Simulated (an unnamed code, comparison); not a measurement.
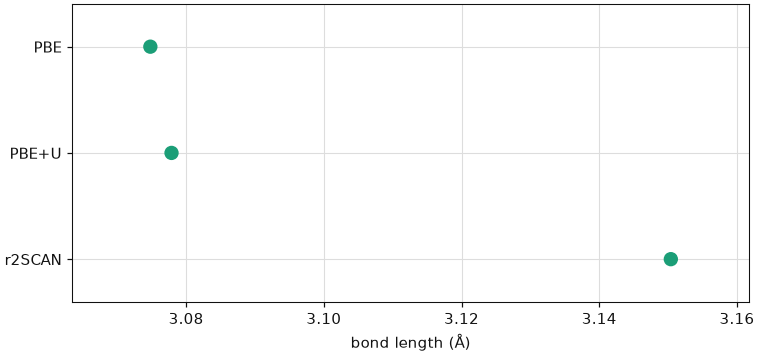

The plot gives the distance Mn–Mn of YbMn₂Sb₂ (trigonal CaAl2Si2-type), space group P-3m1 (No. 164) by several levels of theory; the measured value is left out.

Method: density functional and related methods for the ideal system with static nuclei, beside a published experiment (unnamed code).

- measurement temperature: 300 K

The measurement: powder XRD, Rietveld refinement; crushed Sn-flux crystals.

Settings: PBE: 420 eV, k mesh 10×10×6, own relaxed cell; PBE+U: 420 eV, k mesh 10×10×6, own relaxed cell; r2SCAN: 500 eV, k mesh 10×10×6, own relaxed cell.

Levels marked +U use U_eff: Yb 6 eV.

Where does the measured value lie?

Answer. The measured value is 3.099 Å. About equally near: PBE+U; PBE. From nearest to farthest: PBE+U 3.078 (−0.7 %); PBE 3.075 (−0.8 %); r2SCAN 3.150 (+1.7 %) (values in Å). The measurement lies within the span of the levels.

Note: about the measurement: Derived from Rietveld refinement of powder pattern with about 3% Sn impurity; room temperature; about the measurement and the calculation: same shortest Mn–Mn contact, three around each Mn, room temperature against static; runs made as convergence tests (coarser mesh, lower cutoff, thinner slab) are left out here.

Notes kept with the whole set of runs made for this paper; some concern runs or levels that aren't shown here:
- the PBE+U run may lie on a higher electronic state than the lowest, so its differences and fits are less sure
- the PBE run may lie on a higher electronic state than the lowest, so its differences and fits are less sure
- the r2SCAN run may lie on a higher electronic state than the lowest, so its differences and fits are less sure
- the PBE+U (300 eV and coarse mesh) run may lie on a higher electronic state than the lowest, so its differences and fits are less sure
- Formation energies are given only at levels for which runs of the elements are at hand.
- Open f shells are treated as single-determinant, mostly scalar-relativistic states: multiplets, crystal-field levels, Kondo screening and mixed valence are beyond this level.
- Runs in an order other than the parallel one start from the cell relaxed with parallel moments.
- Several PBE runs start on purpose from the saved state of the run before and warn of a different spin seed; their moments stay within 0.005 μB of the ground state's.
- Several PBE+U (300 eV and coarse mesh) runs start on purpose from the saved state of the run before and warn of a different spin seed; their moments stay within 0.005 μB of the ground state's.
- Several PBE+U runs start on purpose from the saved state of the run before and warn of a different spin seed; their moments stay within 0.005 μB of the ground state's.
- Several r2SCAN runs start on purpose from the saved state of the run before and warn of a different spin seed; their moments stay within 0.005 μB of the ground state's.
- The PBE+U (300 eV and coarse mesh) energy-volume fit is poor and is not used.
- Under +U the open shells can settle in a state that is not the lowest; the run searched for lower states on a coarse mesh only.

Run times: 8 of the runs behind this (unnamed code; inputs of 5 to 10 atoms) needed 57 s to 17 min of wall time each (median 2.4 min), on 2 to 8 threads of various AMD EPYC, Arm Neoverse and Intel Xeon processors. Among them: PBE+U cell relaxation (2 runs), 57 s to 2.5 min each on 8 threads; r2SCAN cell relaxation, 2.2 min on 8 threads; PBE cell relaxation (2 runs), 2.3 to 4.7 min each on 4 to 8 threads; PBE+U single point, 15 min on 8 threads; PBE single point, 17 min on 8 threads. Launch command of the longest: `dft run input.yaml --threads 8 --pin off --max-ram 22528MiB --backend cpu --events-out ev --progress --plain --runs-dir out`. This isn't a like-for-like benchmark. The hosts were shared with other jobs. The unnamed code was a development build.
